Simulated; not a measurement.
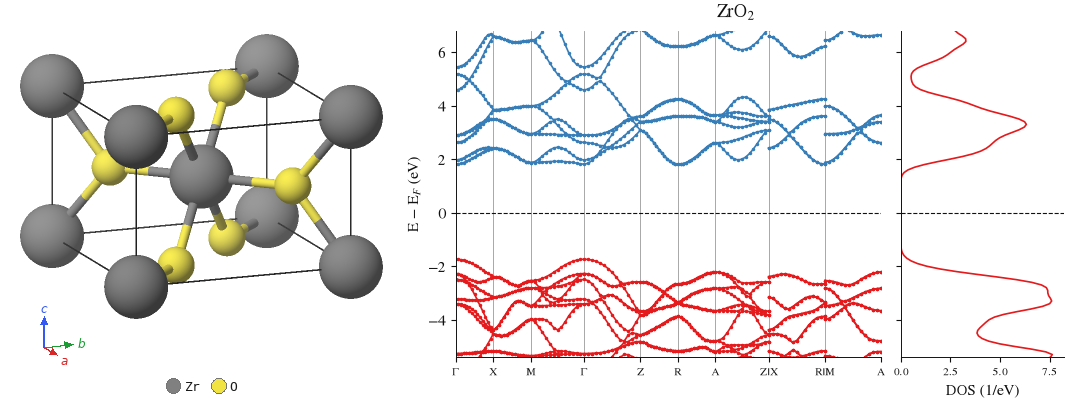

Band structure and density of states, beside the structure. Energies are counted from the Fermi level. The DOS curve is built from the levels of the k mesh with Gaussians 0.55 eV wide, which also blur the band edges; ripples of that width can come from the mesh.

The material is rutile-type ZrO$_{2}$, space group P4_2/mnm (No. 136), 6 atoms in the cell; a = 4.868 Å, c = 3.259 Å (tetragonal axes).

PBEsol, built-in PAW, no spin polarisation, no spin-orbit coupling, 6×6×8 k mesh, 420 eV cutoff, Fermi-Dirac smearing of 0.05 eV.

Q: Metal, semiconductor or insulator, and what is the gap?

A: A wide-gap semiconductor or insulator. The gap along this path is 3.54 eV, from the valence-band top at Γ to the conduction-band bottom at R; the smallest direct gap, at Γ, is only slightly larger at 3.55 eV. At Γ the lowest conduction band lies only 0.01 eV higher.

Q: How much do the top valence band and the lowest conduction band disperse along the path?

A: The top valence band spans 1.2 eV and the lowest conduction band 1.3 eV.

Q: What are the direct gaps at R, Γ and Z?

A: The direct gaps are 4.46 eV at R, 3.55 eV at Γ and 5.66 eV at Z.

The PAW data sets were made with another functional. LDA, GGA and most meta-GGA functionals understate gaps. The usual form of ZrO2 is monoclinic.

Run time: a run of the PBEsol band structure behind this (6 atoms in its input) took 10 s on one thread of Intel Xeon at 2.3 GHz, with a peak memory of 0.46 GiB. Launch command: `dft run input.yaml --threads 1 --pin off --max-ram 3584MiB --backend cpu --events-out ev --progress --plain --runs-dir out`. The host was shared with other jobs. The program was a development build.
